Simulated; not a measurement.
Given this structure:

```
CELL_PARAMETERS angstrom
3.03911 0.00000 0.00000
0.00000 3.03911 0.00000
0.00000 0.00000 3.03911
ATOMIC_POSITIONS crystal
Ti 0.50000 0.50000 0.50000
Rh 0.00000 0.00000 0.00000
```

Question: What would you see if this were drawn?

Answer: This is TiRh. Its lattice is primitive cubic, its space group Pm-3m (No. 221). Prototype: caesium chloride (CsCl, B2) type. There are 2 atoms in the cell: 1 Ti, 1 Rh. Ti is coordinated by eight Rh in a cubic arrangement at 2.63 Å. About every Rh there are eight Ti in a cubic arrangement at 2.63 Å. Not all metal-metal contacts are counted. The bonds build a three-dimensional framework.

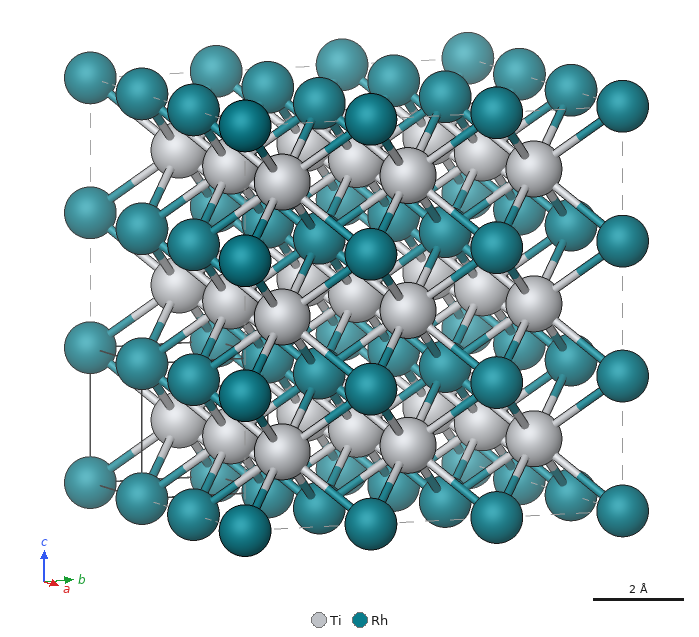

Ball-and-stick drawing of the structure, looking slightly off an axis. The solid frame is a single conventional unit cell within a 3×3×3 block.

The cell started as a structure listed in the Materials Project. It was relaxed with DFT PBE, scalar-relativistic, plane waves, PAW under a constraint or pressure on the cell, so some stress remains.

At this level of theory the cell isn't at rest (compressed, at 15 GPa), so its distances can differ from those at equilibrium, the more so the softer the solid.

The run behind this (2 atoms in its input) took 17 s (wall time) on one thread (processor not recorded). The program was a development build.
